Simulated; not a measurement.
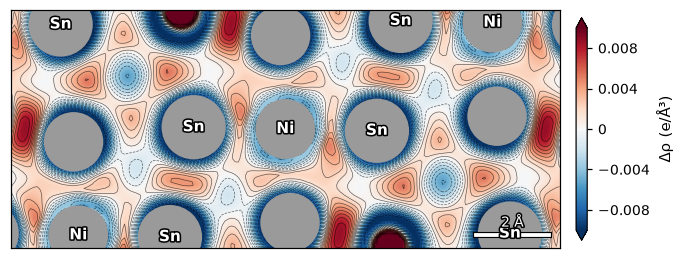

Ni₃Sn₄: difference of two self-consistent densities at the same geometry, ρ(r2SCAN) − ρ(PBEsol), on the (111) plane of the conventional cell. Grey discs cover the cores, where the PAW densities can't be compared. Cores are masked to 0.8 Å (Ni) and 0.9 Å (Sn).

Space group C2/m; spin-polarised.

Both runs: unnamed code, scalar-relativistic, plane waves and PAW, same cutoff, k-points and PAW files (made with PBE).

What differs between the two levels of theory?

Against PBEsol, and outside the masked cores, the largest gain, 0.009 e/Å³, lies 1.5 Å from a tin nucleus, and the largest loss lies at the edge of the masked core of Sn.
Bader charges are Ni −0.41 and Sn +0.30 e with PBEsol and Ni −0.40 and Sn +0.30 e with r2SCAN. Among metals such charges hang on how the charge between the atoms is shared out.
At this volume the pressure is −3 GPa with PBEsol and −1 GPa with r2SCAN.

Run times: 13 min (r2SCAN) and 11 min (base cell), on 2 threads of Arm Neoverse N1, on a shared host.
